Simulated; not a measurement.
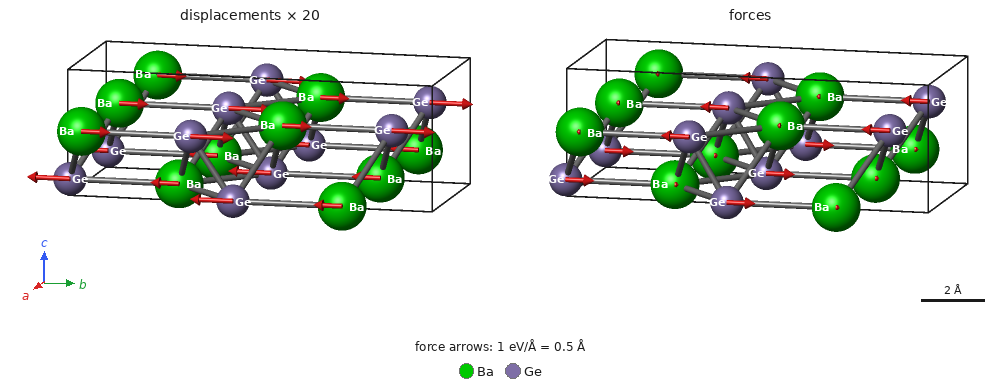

Left: a symmetric starting cell of BaGe (made from another compound by putting Ge in place of Si), with red arrows for the displacements applied to it (without the part that the change of the cell carries along). Right: the displaced structure with the computed forces. Besides, the cell is strained by +3.3 % along a, +1.4 % along c, −0.7 % along b (volume +4.0 %). Style: ball-and-stick. Shown: the conventional cell (2 times the calculation's cell), repeated 2 × 1 × 1 with one cell outlined, slightly off an axis. Lengths and directions refer to the drawn axes.

All numbers below come from an electronic-structure code, DFT PBE, scalar-relativistic, plane waves, PAW. (plane-wave cutoff 420 eV; k-point mesh 10 × 10 × 10; occupations gaussian; smearing width 0.1 eV; no spin polarisation)

**Describe the distortion and the response.**

Atoms are displaced by up to 0.07 Å (root mean square over those that move 0.06 Å) relative to the cell. No relaxation follows. The starting cell wasn't computed here and needn't be at equilibrium, so the pressure needn't be due to the change alone. The pressure is 2.3 GPa (not all of it need come from the change, since the unchanged cell can be under pressure at this level too). The principal stresses (compression positive) are 5.1 GPa along c, 3.0 GPa along b, −1.2 GPa along a. The largest forces, 1.9 eV/Å, act on 2 Ge atoms of the calculation's cell. The forces mostly point back along the displacements (cosine −0.89). Among the bonded contacts that change: Ba–Ge 3.394 → 3.507 Å, Ge–Ge 2.471 → 2.413 Å, Ba–Ge 3.475 → 3.509 Å. The space group stays Cmcm (No. 63).

Timing: the PBE single point behind this (4 atoms in its input) took 89 s of wall time on one thread (processor not recorded). The program was a development build.
